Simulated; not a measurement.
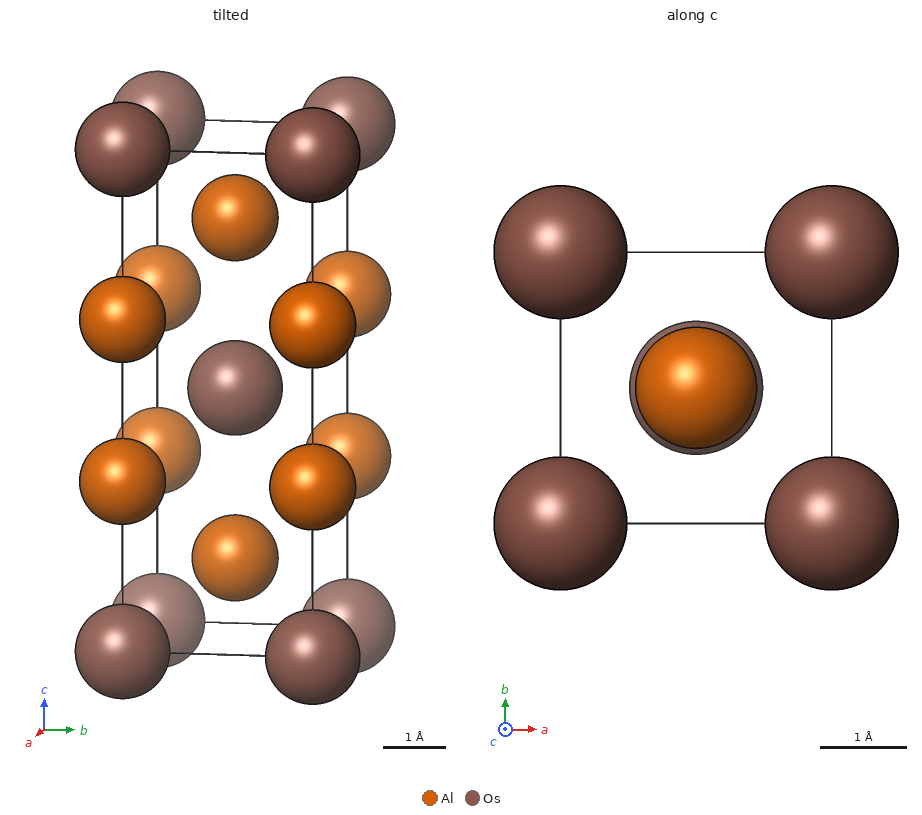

A spheres-only rendering, viewed slightly off an axis and along the c axis. The conventional unit cell is drawn as a box.

Q: Count the atoms and give the formula.

A: Al$_{2}$Os. The cell holds 4 Al, 2 Os, counting shared atoms by their share.

Q: State the lattice type.

A: Body-centred tetragonal.

Q: Which space group does it belong to?

A: I4/mmm (No. 139), with Al on 4e and Os on 2a.

The initial geometry was a structure listed in the Materials Project. Earlier steps of the study may have refined or changed the cell and positions. It was run through an electronic-structure code as a DFT input.

Cost: the run behind this needed 1.8 min of wall time on 2 threads of Intel Xeon Platinum 8259CL (Skylake/Cascade Lake). Shared host; development build.
